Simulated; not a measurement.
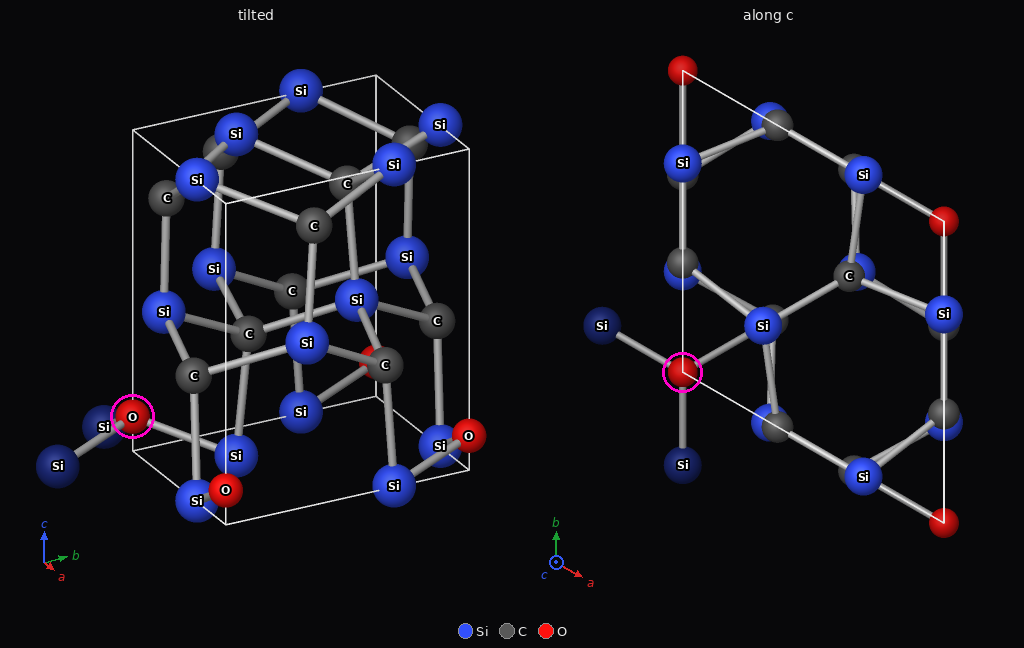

Drawn in the ball-and-stick manner and seen slightly off an axis and along the c axis. Thin lines show the conventional unit cell, with boundary atoms drawn in all their periodic places. The neighbours of the ringed atom that lie outside the box are added in fainter colours.

Edges and angles: a = 5.36 Å, b = 5.36 Å, c = 5.07 Å, α = 90.00°, β = 90.00°, γ = 120.00°.

Which compound is drawn?

Answer. Si₆C₆O. The cell holds 6 Si, 6 C, 1 O, counting shared atoms by their share.

Which atom does the ring mark, and what are its neighbours?

Answer. It is the only oxygen atom in the cell, bonded to three Si in a trigonal pyramidal arrangement at about 1.7 Å.

What space-group symmetry does the structure have?

Answer. P31m (No. 157), with Si on 3c, Si on 3c, C on 3c, C on 3c and O on 1a.

Which atoms are bonded to C?

Answer. Each C has four Si in a distorted tetrahedral arrangement at about 1.8 to 1.9 Å.

How far does the bonding extend?

Answer. The bonds build a three-dimensional framework.

Its origin is a structure listed in the Materials Project, repeated into a supercell with a point defect put in. The atoms were relaxed in a fixed cell with DFT PBE, scalar-relativistic, plane waves, PAW.

Cost: the PBE relaxation behind this (13 atoms in its input) took 2.4 s of wall time on 4 threads of Arm Neoverse V2, with a peak memory of 0.4 GiB. The command was `dft run input.yaml --threads 4 --pin off --max-ram 8192MiB --backend cpu --events-out ev --progress --plain --runs-dir out`. The host was shared with other jobs. The program was a development build.
